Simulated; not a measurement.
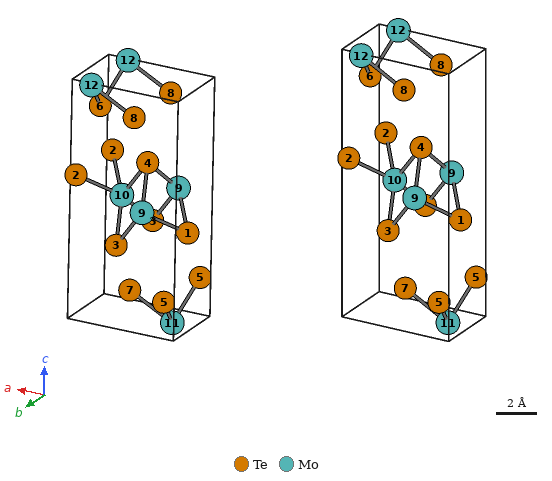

Two geometries of crystalline Te$_{2}$Mo (set up in Pm), drawn at one scale. One is the start of a relaxation, the other its converged end. The picture is a ball-and-stick view of the cell of the calculation, seen from a free direction.

Method: Kohn-Sham DFT of a periodic cell, LDA, built-in PAW. Settings: plane-wave cutoff 420 eV; k-point mesh 3 × 6 × 2; occupations fermi-dirac; smearing width 0.05 eV; no spin polarisation; cell and atoms relaxed; force threshold 0.01 eV/Å; at most 40 steps.

Which of the two is the end point?

The left one is the relaxed one. The run lets cell and atoms move. Over 6 accepted moves (9 points after the start) the energy falls by 34.2 meV per atom. The largest force component goes from 0.39 to 0.0086 eV/Å. The pressure goes from −4.60 to 0.00 GPa. The line search rejected the trial steps at points 1, 7 of the run, counted from 0. At 1 point the geometry stayed and the basis and grid were re-selected for the new cell (energy shift of 0.5 meV per atom at most each time). The atom that moves furthest relative to the cell is Te5 (0.20 Å along [1 0 2]). Largest moves by element: Te 0.20 Å, Mo 0.01 Å. Cell: a 6.346 → 6.302 Å (−0.7 %), b 3.494 → 3.434 Å (−1.7 %), c 14.866 → 13.367 Å (−10.1 %), β 92.1° → 94.3°. Volume −12.4 %. Among the contacts that change: Te1–Mo9 2.824 → 2.758 Å, Te1–Mo10 2.835 → 2.780 Å, Te7–Mo11 2.837 → 2.789 Å, Te3–Mo9 2.711 → 2.678 Å. Within 0.06 Å the space group is P2_1/m at the start and P2_1/m at the end; at a tighter tolerance it can be lower. At step 1 the optimiser overshot: the energy rose above the start, and later steps came back. The run took 4 min on 4 threads of Arm Neoverse V1 (shared host), peak memory 1.2 GiB.

Limits of the set-up: without a dispersion correction the spacing of layers or molecules that only dispersion holds together is unreliable.
